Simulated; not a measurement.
MgF₂. A set of calculations on one system.

Space group P4_2/mnm; the calculation finds a residual pressure of about 5 GPa at this fixed cell.

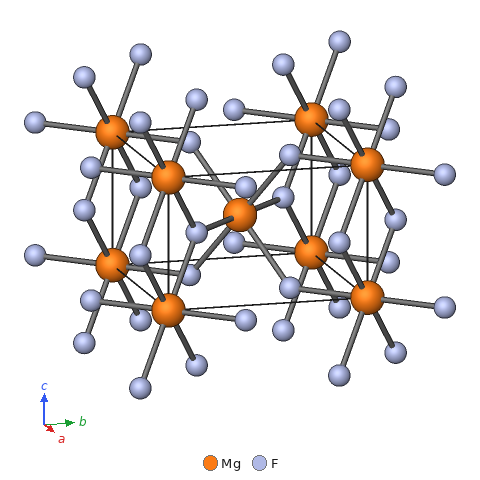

The conventional cell.

The calculation's input:

```
crystal:
  lattice:
    - [4.625, 0.0, 0.0]
    - [0.0, 4.625, 0.0]
    - [0.0, 0.0, 3.052]
  atoms:
    - { symbol: Mg, position: [0.0, 0.0, 0.0] }
    - { symbol: Mg, position: [0.5, 0.5, 0.5] }
    - { symbol: F, position: [0.303, 0.303, 0.0] }
    - { symbol: F, position: [0.197, 0.803, 0.5] }
    - { symbol: F, position: [0.697, 0.697, 0.0] }
    - { symbol: F, position: [0.803, 0.197, 0.5] }
basis:
  ecutwfc: 420
  fft_grid_basis: typed
kpoints:
  mp_grid: { grid: [6, 6, 8] }
hamiltonian:
  xc: pbe
  pseudopotentials: { kind: paw }
scf:
  occupations: { method: gaussian, width: 0.05 }
output:
  forces: true
  stress: true
  eigenvalues: true
  bader: true
  write_density: true
  volumetric_format: npy
  elf: true
```

Run with:

```sh
dft run input.yaml --threads 2 --pin off --max-ram 4096MiB --backend cpu --events-out ev --progress --plain --runs-dir out
```

The picture shows the conventional cell (a = 4.62 Å, b = 4.62 Å, c = 3.05 Å, α = 90.00°, β = 90.00°, γ = 90.00°).

The calculation used an electronic-structure code, DFT PBE, scalar-relativistic, plane waves, PAW.

Core electrons are frozen (PAW), so the maps are meaningful between the atoms, not at the nuclei.

Part 1: Bonding charge

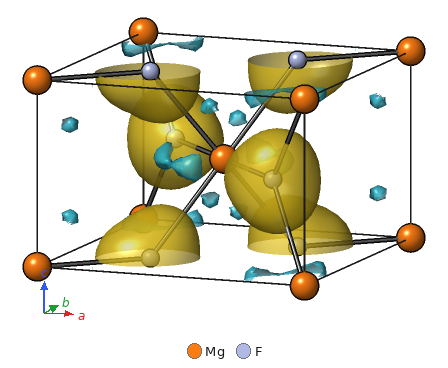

Bonding charge density, ρ(crystal) − Σ ρ(neutral atoms): yellow surfaces at +0.06 and cyan ones at −0.06 e/Å³, in the conventional cell seen slightly off an axis (the regions close to the nuclei are left out). Cores are masked to 0.9 Å (Mg) and 0.6 Å (F).

Question: Read the map: where is density gained and where lost?

Answer: F–Mg (1.98 Å): Δρ is +0.03 e/Å³ at the midpoint (close to a masked core, so read it with care).
Mg–Mg (3.05 Å): Δρ is −0.03 e/Å³ at the midpoint.
Over the whole cell, outside the masked cores, the largest gain lies at the edge of the masked core of F, and the largest loss lies at the edge of the masked core of Mg.
In all about 0.22 e an atom is rearranged against the free atoms.
Bader charges: Mg +1.77 and F −0.89 e.

Part 2: Holes and electrons

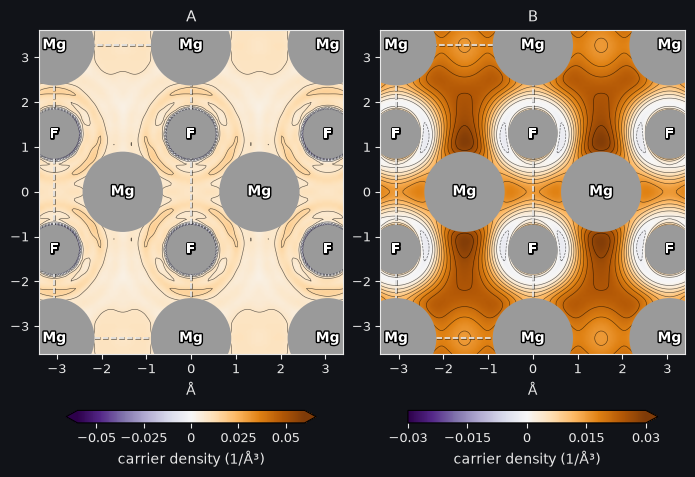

MgF₂, doped once with holes and once with electrons (0.25 e in the calculation's cell of 6 atoms, uniform background, atoms fixed). Each panel shows the carrier's density (positive where it sits) on the (11̄0) plane of the conventional cell; grey discs cover the cores. Cores are masked to 0.9 Å (Mg) and 0.6 Å (F).

Question: Tell the hole from the electron.

Answer: A is the hole: outside the cores it is densest at the edge of the masked core of F; it divides as F about 95 % and Mg little. B is the electron: outside the cores it is densest 1.1 Å from a magnesium nucleus and 1.5 Å from a fluorine one; it divides as F about 90 % and Mg about 10 %. Shares are sums over atomic cells sized by the Bader volumes, which fill 15 % (Mg) and 85 % (F) of the cell, so only an excess over these marks a preference; they are shares of the net change, screening included, and the band-edge orbitals themselves can be more concentrated.

Part 3: Moving an atom

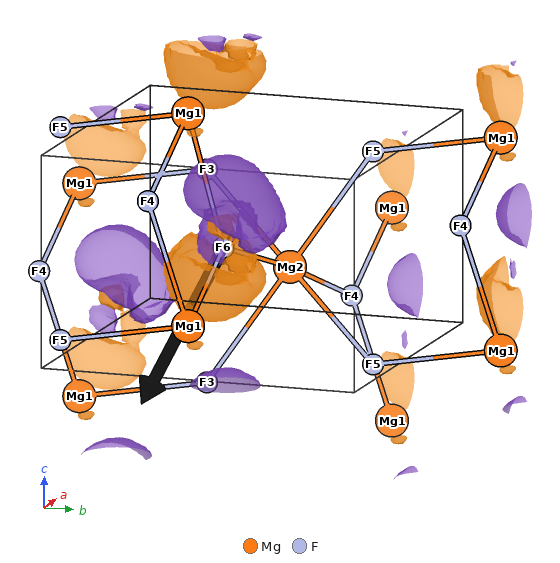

F6 was moved by 0.15 Å roughly along [−1 0 −2] in the axes of the cell drawn (arrow, not to scale). Change of the density less the rigid motion of the neutral atom's own density: orange surfaces at +0.02 and purple ones at −0.02 e/Å³, in the cell of the calculation (origin moved) seen at an oblique angle.

Question: Describe the electronic response.

Answer: About 0.09 e is rearranged in the cell. Outside the cores the largest gain, 0.06 e/Å³, lies 0.7 Å from a fluorine nucleus and 1.3 Å from a magnesium one, and the largest loss lies at the edge of the masked core of F.

Question: What restoring force does the calculation give for this move?

Answer: The force on it changes by 0.72 eV/Å along the move, against it: a stiffness of about 4.8 eV/Å² for this sublattice shift.

Part 4: Taking out a sublattice

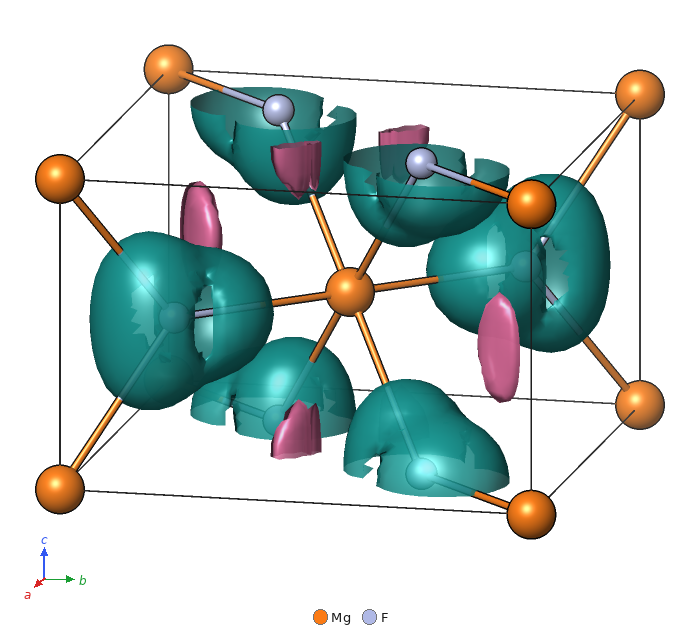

Density of the crystal less the densities of its Mg sublattice and of the rest (F), each computed alone with the atoms in place (the rest with spin, the Mg sublattice without): teal surfaces at +0.06 and pink ones at −0.06 e/Å³, in the conventional cell seen slightly off an axis (the regions close to the nuclei are left out). Cores are masked to 0.9 Å (Mg) and 0.6 Å (F).

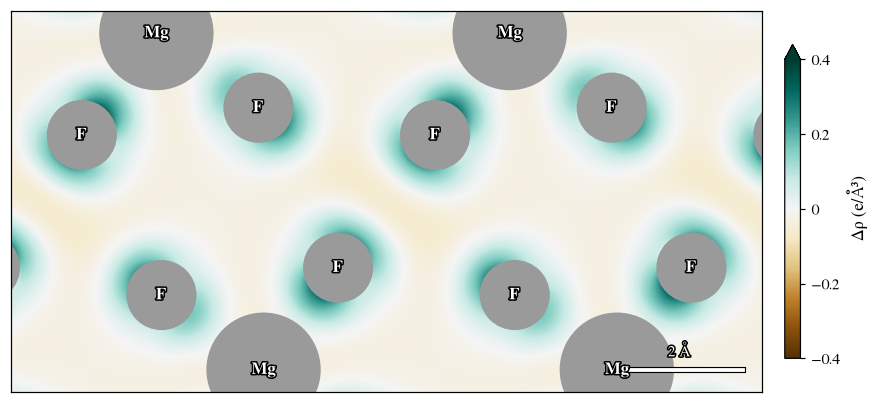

Also shown: a map on the (111) plane of the conventional cell, with grey discs over the atomic cores.

Question: What does the difference density show?

Answer: Over the whole cell, outside the masked cores, the largest gain lies at the edge of the masked core of F, and the largest loss, 0.06 e/Å³, lies 1.4 Å from a fluorine nucleus and 1.6 Å from a magnesium one.
About 0.6 e is rearranged for each Mg atom.
By Bader's partition Mg carries +1.77 e, so it gives electrons to the rest.

Question: What is E(crystal) − E(Mg sublattice) − E(rest) for each Mg atom?

Answer: E(crystal) − E(Mg sublattice) − E(rest) is −12.6 eV for each Mg atom (negative: bound). The references are the frozen sublattices, not the elements, so this isn't a formation energy. A moment in a sublattice run without spin would make it less negative.

Part 5: Putting it together

Charge passes from Mg (Pauling electronegativity 1.31) to F (3.98), the direction that the scale predicts; the Bader charges fall short of whole formal charges, as they usually do.

Run times: 26 s (base cell), 25 s (hole), 25 s (electron), 46 s (moved atom), 18 s (the rest) and 6.7 s (sublattice Mg), on 2 threads of Arm Neoverse N1, with other jobs on the host.
